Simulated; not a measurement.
MoSe2: single-point calculation

System: MoSe2 (R3m, 3 atoms in the cell).
Method: DFT PBE+D3(BJ), scalar-relativistic, plane waves, PAW, spin-polarised.

The structure derives from an entry of the Crystallography Open Database. Figures and captions count atoms from 1; the log counts them from 0 in places.

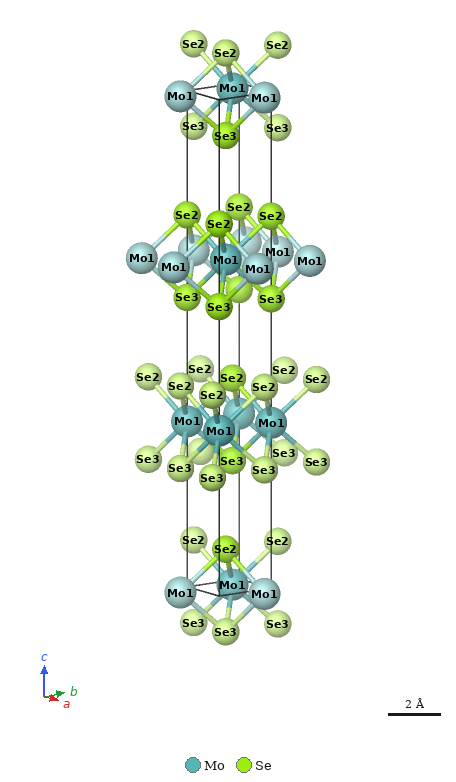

Fig. 1: The input geometry (ball-and-stick view of the cell 3 times as large as that of the calculation, set on its symmetry axes, seen slightly off an axis; neighbours outside the cell are drawn fainter; atoms are numbered from 1 in the order of the input). An atom can appear more than once, as a periodic image. Near neighbours in the periodic cell (some may lie outside the picture): Mo has 6 Se at 2.49 Å; Se has 3 Mo at 2.49 Å.

### The input
```yaml
crystal:
  lattice:
    - [1.6460009463, 0.9503190894, 6.464]
    - [-1.6460009463, 0.9503190894, 6.464]
    - [0.0, -1.9006381789, 6.464]
  atoms:
    - { symbol: Mo, position: [0.6667, 0.6667, 0.6667], spin: 1.0 }
    - { symbol: Se, position: [0.2503666667, 0.2503666667, 0.2503666667] }
    - { symbol: Se, position: [0.4167, 0.4167, 0.4167] }
basis:
  ecutwfc: 420
kpoints:
  mp_grid: { grid: [6, 6, 6] }
hamiltonian:
  xc: pbe
  dispersion: d3bj
scf:
  occupations: { method: gaussian, width: 0.1 }
  lower_state_search: "off"
output:
  forces: true
  stress: true
  eigenvalues: true
  populations: true
magnetization:
  spin_polarized: true
```

Run as:
```bash
dft run input.yaml --threads 4 --pin off --max-ram 10240MiB --backend cpu --events-out ev --progress --plain --runs-dir out
```

### Output
```
basis.fft_grid_basis auto: the FFT boxes are laid along the combinations [[1, 0, -1], [0, 1, -1], [0, 0, 1]] of the cell's own vectors, 3.292, 3.292 and 6.738 Å long. The dense box has 24×24×48 points. Along the cell's own vectors, as sized, it would have 48×48×48, 4.00 times as many. Of the 6 symmetry operations that the crystal satisfies within crystal.symmetry.tolerance (time reversal apart; of a slab, those that keep its plane) the dense box along the cell's own vectors carries 6, and the one as laid loses 4 of those. basis.fft_grid_basis: typed keeps the cell's own vectors: state it where this run's energies or levels are differenced outside the engine with another run's, or held beside a run that keeps those vectors.
Engine: dft, x86_64-unknown-linux-gnu
Pseudopotentials: kind: paw
Pseudopotential: Mo, paw, valence charge 14, recommended cutoff 420 eV (normal), Mo.paw
Pseudopotential: Se, paw, valence charge 16, recommended cutoff 420 eV (normal), Se.paw
Functional definition: PBE
  parameter kappa = 0.804
  parameter beta = 0.06672455060314922
  exchange = pbe_x(kappa = kappa, mu = beta*pi^2/3)
  correlation = pbe_c(beta = beta)
Crystal: 3 atoms, lattice volume = 60.667 Å³
Basis set: ecut = 420 eV, 1209 PW (Γ), FFT grids on a1−a3, a2−a3, a3, exchange–correlation on 48×48×96 points (8 copies of the dense FFT grid, shifted against one another)
Bands: 29, of which v1, the nominal top of the filled ones, is band 23 counted from 1 (22 counted from 0)
Symmetry: 6 space group operations
Space group: R3m (ITA 160), of the structure as read, at distance tolerance 3.9e-5 Å
Magnetic group: BNS 160.65 (UNI 1295), of the structure as read, at distance tolerance 3.9e-5 Å
k-points: 32 of 216 (time reversal used)
Non-local potential: Mo, projectors of the file, l = 0: 3, l = 1: 2, l = 2: 2, l = 3: 1
Non-local potential: Se, projectors of the file, l = 0: 2, l = 1: 2, l = 2: 3, l = 3: 1
PAW form: soft (Blöchl's): semilocal exchange-correlation on the pseudo side does not see the compensation charge
PAW one-centre angular grid: Mo, 590 points (default); XC on 64 Gauss nodes
PAW one-centre angular grid: Se, 590 points (default); XC on 64 Gauss nodes
Initial density: superposition of atomic densities (chi_scale 0.1, normalization cell)
Starting moments: Σ|m| = 1 μB on 1 of 3 sites
Initial wavefunctions: pseudopotential atomic-orbital guess
Functional: x = pbe(κ = 0.804, μ = 0.2195149727645171), c = pbe(β = 0.06672455060314922)
SCF iter   1: F=—  HF=-15898.283069 eV  |F-HF|=—  |Δ(HF+E_count)|=         —  Δρ=5.50e-2 (↑5.50e-2 ↓2.42e-2)  dr2=3.96e0  dr2_m=3.59e-1  M=0.000 μB ∫|m|=0.260 μB  β_m=0.30  ethr=3.10e-3  ⟨swp⟩=5.6  Hψ=7301  notcnv=0
preconditioner: auto → Resta (q_TF=auto, 2.605 Å⁻¹)  ε∞=5.1  [insulator: Δε(μ)=0.473 eV  Ē_g=9.997 eV  σ=0.100 eV  W_gap=1.00  n_scr=22 (ndim 8)  ℏωp=20.2 eV  f_vac=0.029  D(μ)=0.00/eV (n_scr^D=0)  ε∞_Penn≈5.1]
spin=Collinear: Resta preconditioning applied to the charge; magnetization (m = ρ↑ − ρ↓) channel mixes plain (no charge-response kernel on spin).
SCF iter   2: F=—  HF=-15897.655061 eV  |F-HF|=—  |Δ(HF+E_count)|=   6.28e-1  Δρ=2.94e-2 (↑2.94e-2 ↓1.81e-2)  dr2=7.65e-1  dr2_m=1.81e-1  M=0.000 μB ∫|m|=0.235 μB  β_m=0.30  ethr=3.10e-3  ⟨swp⟩=2.0  Hψ=2849  notcnv=0  defer=106
SCF iter   3: F=—  HF=-15897.544951 eV  |F-HF|=—  |Δ(HF+E_count)|=   1.10e-1  Δρ=1.64e-2 (↑1.64e-2 ↓1.54e-2)  dr2=3.17e-1  dr2_m=9.56e-2  M=0.000 μB ∫|m|=0.197 μB  β_m=0.30  ethr=1.66e-3  ⟨swp⟩=2.0  Hψ=2288  notcnv=0  defer=106
SCF iter   4: F=—  HF=-15897.496565 eV  |F-HF|=—  |Δ(HF+E_count)|=   4.84e-2  Δρ=1.08e-2 (↑1.08e-2 ↓9.10e-3)  dr2=2.23e-2  dr2_m=5.18e-2  M=0.000 μB ∫|m|=0.158 μB  β_m=0.30  ethr=6.88e-4  ⟨swp⟩=2.0  Hψ=2509  notcnv=0  defer=107
SCF iter   5: F=—  HF=-15897.504135 eV  |F-HF|=—  |Δ(HF+E_count)|=   7.57e-3  Δρ=7.92e-3 (↑6.63e-3 ↓7.92e-3)  dr2=5.95e-3  dr2_m=2.84e-2  M=0.000 μB ∫|m|=0.128 μB  β_m=0.30  ethr=4.85e-5  ⟨swp⟩=1.6  Hψ=2704  notcnv=0  defer=107
SCF iter   6: F=—  HF=-15897.510270 eV  |F-HF|=—  |Δ(HF+E_count)|=   6.13e-3  Δρ=5.76e-3 (↑5.76e-3 ↓4.97e-3)  dr2=9.96e-4  dr2_m=1.59e-2  M=0.000 μB ∫|m|=0.103 μB  β_m=0.30  ethr=1.29e-5  ⟨swp⟩=2.0  Hψ=2444  notcnv=0  defer=107
SCF iter   7: F=—  HF=-15897.513450 eV  |F-HF|=—  |Δ(HF+E_count)|=   3.18e-3  Δρ=4.10e-3 (↑3.94e-3 ↓4.10e-3)  dr2=3.08e-4  dr2_m=8.91e-3  M=0.000 μB ∫|m|=0.083 μB  β_m=0.30  ethr=2.16e-6  ⟨swp⟩=2.1  Hψ=2534  notcnv=0  defer=107
Mixer restart at iter 7: flushing history
spin-set hold released at iteration 7 (site moments contracting): the magnetisation degrees of freedom join the quasi-Newton model from the next iteration; the mixer history was flushed
SCF iter   8: F=—  HF=-15897.515272 eV  |F-HF|=—  |Δ(HF+E_count)|=   1.82e-3  Δρ=3.04e-3 (↑3.04e-3 ↓3.02e-3)  dr2=1.18e-4  dr2_m=5.07e-3  M=0.000 μB ∫|m|=0.067 μB  β_m=0.65  ethr=6.70e-7  ⟨swp⟩=2.0  Hψ=2053  notcnv=0  defer=107
SCF iter   9: F=—  HF=-15897.518112 eV  |F-HF|=—  |Δ(HF+E_count)|=   2.84e-3  Δρ=5.58e-4 (↑1.54e-4 ↓5.58e-4)  dr2=5.34e-4  dr2_m=4.64e-5  M=0.000 μB ∫|m|=0.013 μB  β_m=0.56  ethr=2.57e-7  ⟨swp⟩=2.9  Hψ=3426  notcnv=0  defer=107
SCF iter  10: F=—  HF=-15897.518079 eV  |F-HF|=—  |Δ(HF+E_count)|=   3.35e-5  Δρ=2.16e-4 (↑2.16e-4 ↓1.80e-4)  dr2=6.04e-6  dr2_m=2.11e-5  M=0.000 μB ∫|m|=0.009 μB  β_m=0.78  ethr=2.57e-7  ⟨swp⟩=2.0  Hψ=2501  notcnv=0  defer=107
SCF iter  11: F=—  HF=-15897.518121 eV  |F-HF|=—  |Δ(HF+E_count)|=   4.22e-5  Δρ=5.38e-5 (↑4.90e-5 ↓5.38e-5)  dr2=1.25e-6  dr2_m=1.35e-6  M=0.000 μB ∫|m|=0.002 μB  β_m=0.89  ethr=1.31e-8  ⟨swp⟩=2.3  Hψ=3259  notcnv=0  defer=107
SCF iter  12: F=—  HF=-15897.518125 eV  |F-HF|=—  |Δ(HF+E_count)|=   4.21e-6  Δρ=5.04e-6 (↑4.76e-6 ↓5.04e-6)  dr2=1.10e-7  dr2_m=2.26e-9  M=0.000 μB ∫|m|=0.000 μB  β_m=0.95  ethr=2.71e-9  ⟨swp⟩=2.3  Hψ=3237  notcnv=0  defer=107
iter 13 did not close the SCF: its close was put off for a magnetic moment that had not settled (scf_convergence_deferred on its scf_iter line)
SCF iter  13: F=-15897.518125 eV  HF=-15897.518125 eV  |F-HF|=6.06e-9  |Δ(HF+E_count)|=   1.82e-7  Δρ=1.69e-6 (↑1.69e-6 ↓1.60e-6)  dr2=9.63e-9  dr2_m=4.59e-10  M=-0.000 μB ∫|m|=0.000 μB  β_m=0.94  ethr=2.17e-10  ⟨swp⟩=9.8  Hψ=8134  notcnv=0
iter 14 did not close the SCF: its close was put off for a magnetic moment that had not settled (scf_convergence_deferred on its scf_iter line)
SCF iter  14: F=-15897.518125 eV  HF=-15897.518125 eV  |F-HF|=1.38e-9  |Δ(HF+E_count)|=   1.27e-8  Δρ=7.90e-7 (↑7.90e-7 ↓6.75e-7)  dr2=1.51e-9  dr2_m=1.31e-10  M=-0.000 μB ∫|m|=0.000 μB  β_m=0.85  ethr=2.09e-11  ⟨swp⟩=2.0  Hψ=6090  notcnv=0
SCF iter  15: F=-15897.518125 eV  HF=-15897.518125 eV  |F-HF|=5.28e-11  |Δ(HF+E_count)|=  3.86e-10  Δρ=1.94e-7 (↑1.94e-7 ↓1.71e-7)  dr2=3.54e-11  dr2_m=1.24e-11  M=-0.000 μB ∫|m|=0.000 μB  ethr=3.28e-12  ⟨swp⟩=1.6  Hψ=5486  notcnv=0
WARN: the starting moments were not kept: the SCF closed with an absolute magnetisation of 6.3e-6 μB, where they sum to 1 μB in size (1 site). That is at most 0.1 of that sum. Measured as dr2_m measures the in/out step, that magnetisation stands 3.2e-12 eV from none, at or under the dr2_threshold of 1.0e-7 eV: it is no larger than a step whose dr2_m would equal this threshold. The system may hold no moment; this SCF shows only that its start led to no more than that. To try another start: raise the starting moments (crystal.atoms[].spin, magnetization.per_species, magnetization.initial_magnetization, or on a non-collinear deck that types none of these the spinor_matrix: blocks that start its atoms; where the total moment is fixed, keep their sum and leave initial_magnetization as it is; typed ones take the place of any that the run laid by itself, positive ones on a crystal's lanthanoids without a Hubbard term where scf.initial_density.shell_occupations: [] is typed) or, if the notice of its spin-set hold's release reads "site moments contracting" or "site moments show no strong build", lengthen the hold (scf.mixing.spin_hold: { on: { confirm: 4 } }). Each may lead to a state that holds a moment. A second SCF, from the converged charge density, with the starting moments and any scf.initial_density.shell_occupations laid on it anew, would have followed, and was not run: the deck does not ask for one (magnetization.retry_lost_moments is false, the default). To let it run, set magnetization.retry_lost_moments: true and run the deck again, where that key's refused combinations let it; where memory then withholds it, that run's warning says so.
SCF 1 converged in 15 iterations: F = -15897.518125 eV  dr2 = 3.54e-11
  greatest PAW one-centre occupation: 1.000 electrons in one spin orbital (limit 2), on the Se atom at site 1 (counted from 0), in its partial waves of l = 2
```

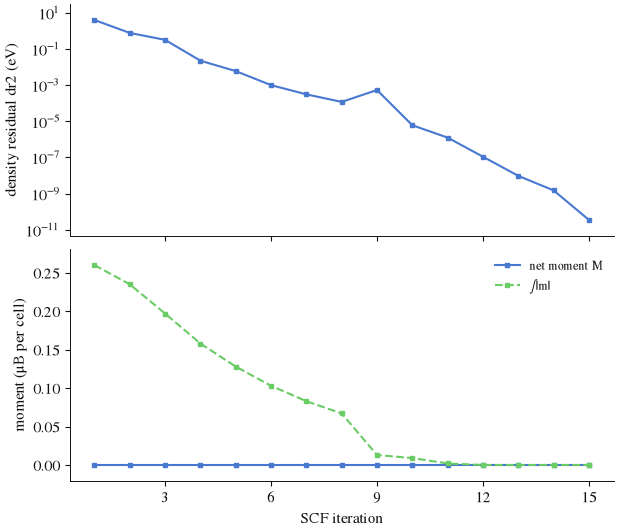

Fig. 2: Convergence of the self-consistent field: density residual dr2 and magnetic moment against the SCF iteration. The residual comes down, with one marked jump up, by a factor of about 5, at step 9. The net moment stays at 0.0 μB per cell, and ∫|m| falls to zero.

```
SCF converged after 15 iterations
Magnetization: -0.0000 μB (23.0000 up, 23.0000 down)
Absolute magnetization: 0.0000 μB (∫|ρ↑−ρ↓|, with the PAW one-centre terms)
Spin contamination: 0.0000 ħ² per cell (⟨S²⟩ above its minimum at these occupations)
Per-site moments (μB) at R_I (Å): [(-1.6180720593676002e-6, 1.0273678012868446), (9.51021088002456e-7, 1.0273678012868446), (1.0086406023785923e-6, 1.0290929667751463)]
Free energy (F): -15897.518125 eV
Harris-Foulkes:  -15897.518125 eV  (|F-HF|=5.28e-11)
Internal energy: -15897.518125 eV  (E = F + TS)
E sigma→0 (E₀):  -15897.518125 eV
Fermi energy:    12.937286 eV
--- Per-component energies (eV) ---
  E_band       = -817.767019
  E_kinetic    = 682.621355
  E_local      = -6097.092898  (includes V_loc(G=0)·N_el)
  E_nonlocal   = -1047.876929
  E_hartree    = 2889.574381
  E_xc         = -394.066541
  E_vxc        = -428.303310  (∫ρ·V_xc dr)
  E_paw        = -7024.094546  (= ΣΔE_a)
  E_vpaw       = 293.737061  (= ΣTr[D̂ρ^β])
  E_aug_tail   = -0.001140  (compensation charges beyond the density's cutoff)
  E_ewald      = -4905.178879
  E_disp       = -1.402928  (pairwise vdW)
  E_smearing   = -0.000000  (= −TS)
  E_closure    = -0.000000  (closes the sum)
  Σ components = -15897.518125   (vs F -15897.518125, Δ=0.00e0)
--- Forces (eV/Å), atoms counted from 1 ---
  atom   1  Mo     0.00000000    -0.00000000     0.11073509
  atom   2  Se     0.00000000     0.00000000    -1.12879736
  atom   3  Se     0.00000000    -0.00000000     1.01805952
  max |Σ_I F_I| component: 2.76e-6 eV/Å
--- Stress (GPa, compression-positive) ---
        2.193574       0.000000       0.000000
        0.000000       2.193574      -0.000000
        0.000000      -0.000000       7.398395
  P = ⅓ Tr σ = 3.9285 GPa (39.285 kbar)
--- Band table (eV; the first three rows and the last of 64) ---
  k-point 0 ↑: bands = ["-48.7805", "-35.3994", "-35.3994", "-35.3974", "-35.3974", "-35.3587", "-35.3587", "-35.3556", "-35.3556", "-35.3422", "-35.3377", "-22.9580", "-22.7779", "-22.7779", "-2.5568", "-1.0874", "5.8735", "9.5914", "9.5914", "10.6441", "10.6441", "11.4280", "11.6159", "14.8762", "14.8762", "15.3485", "15.3485", "17.6629", "20.3860"]
  k-point 1 ↑: bands = ["-48.7744", "-35.3993", "-35.3982", "-35.3974", "-35.3963", "-35.3589", "-35.3588", "-35.3560", "-35.3558", "-35.3417", "-35.3371", "-22.9421", "-22.8480", "-22.7936", "-2.1728", "-0.9273", "6.3224", "8.7692", "9.5252", "9.9760", "10.0982", "11.3508", "11.6881", "14.0874", "14.6960", "14.8395", "15.3760", "19.1623", "20.9411"]
  k-point 2 ↑: bands = ["-48.7623", "-35.3992", "-35.3972", "-35.3960", "-35.3941", "-35.3595", "-35.3592", "-35.3567", "-35.3560", "-35.3406", "-35.3360", "-22.9857", "-22.9102", "-22.8249", "-1.2583", "-0.5549", "6.6637", "7.7238", "8.0739", "9.2919", "10.7313", "10.8325", "10.9280", "13.8350", "14.1336", "15.6363", "15.9237", "19.1606", "19.4690"]
  k-point 31 ↓: bands = ["-48.7805", "-35.3994", "-35.3994", "-35.3974", "-35.3974", "-35.3588", "-35.3588", "-35.3556", "-35.3556", "-35.3421", "-35.3378", "-22.9580", "-22.7779", "-22.7779", "-2.3309", "-1.4488", "6.8679", "9.2230", "9.5765", "9.5765", "10.6699", "10.6699", "12.5169", "14.9809", "14.9809", "15.2117", "15.2117", "18.0509", "20.7838"]
--- Löwdin populations: 3 sites ---
  site symbol       q [e]    m [muB]
     0     Mo     13.7903    -0.0000
     1     Se     16.0209     0.0000
     2     Se     16.0184     0.0000
  spilling = 0.003704 (of n_electrons = 46.000000)
```

### File populations.tsv
```
# site	symbol	l	j	q_up	q_dn
# orbitals = lowdin
# n_electrons = 46.000000
# spilling = 0.003704
0	Mo	0_4S	-	0.984293	0.984293
0	Mo	0_5S	-	0.252824	0.252824
0	Mo	1_4P	-	2.996865	2.996865
0	Mo	2_4D	-	2.661158	2.661160
1	Se	0_4S	-	0.901975	0.901975
1	Se	1_4P	-	2.108585	2.108584
1	Se	2_3D	-	4.999910	4.999910
2	Se	0_4S	-	0.902760	0.902760
2	Se	1_4P	-	2.106527	2.106526
2	Se	2_3D	-	4.999907	4.999907
```

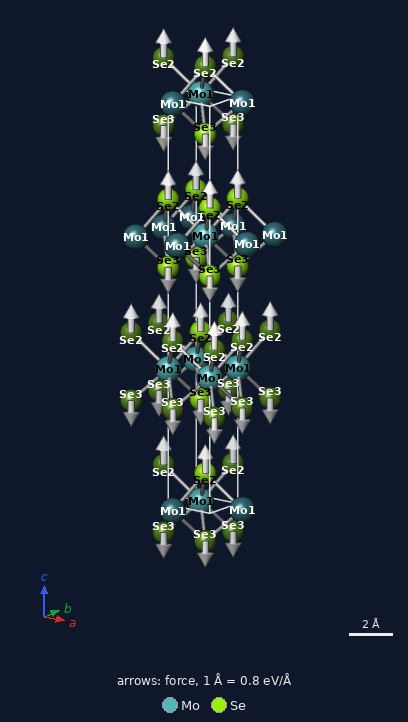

Fig. 3: Forces on the atoms as white arrows (ball-and-stick view of the cell 3 times as large as that of the calculation, set on its symmetry axes, seen slightly off an axis; neighbours outside the cell are drawn fainter; atoms are numbered from 1 in the order of the input). The largest act on Se2 (1.13 eV/Å); Se3 (1.02 eV/Å). The geometry is not a stationary point of this energy.

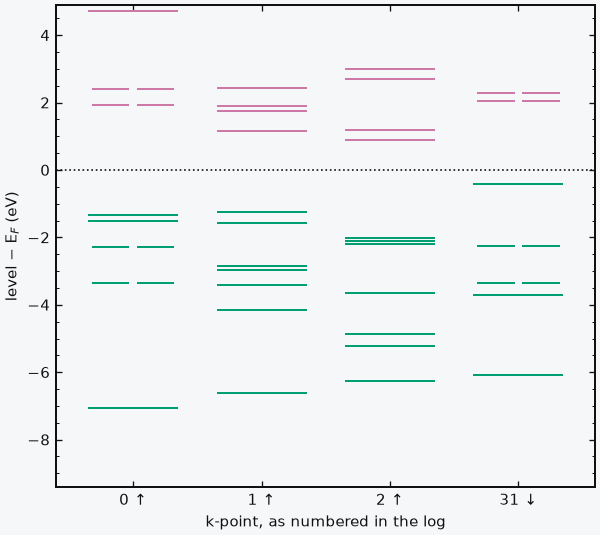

Fig. 4: Kohn–Sham levels near the Fermi level (dotted) at the few k-points that the log prints; levels within 0.02 eV of each other stand side by side. Among these points the highest filled and lowest empty levels are 1.32 eV apart; the gap on the full mesh, 0.87 eV, has an edge at a point that isn't printed.

### Summary

```json
{"quantity": "outcome", "value": "converged"}
{"quantity": "space group (tolerance 0.01 Å)", "value": "R3m (160)"}
{"quantity": "electrons treated", "value": "46"}
{"quantity": "free energy", "value": "−15897.5181 eV"}
{"quantity": "Fermi energy", "value": "12.937 eV"}
{"quantity": "gap on the k-point mesh", "value": "0.87 eV"}
{"quantity": "net moment of the cell", "value": "0.00 μB"}
{"quantity": "integrated absolute moment", "value": "0.00 μB"}
{"quantity": "pressure", "value": "3.93 GPa"}
{"quantity": "largest force (length of the vector)", "value": "1.129 eV/Å"}
{"quantity": "hardware", "value": "4 threads of Intel Xeon (Granite Rapids), 32 GiB of memory available, shared host"}
{"quantity": "wall time", "value": "2.5 s (CPU time 8.7 s)"}
{"quantity": "peak memory", "value": "0.44 GiB"}
```

The program warns: some starting moments were not kept.
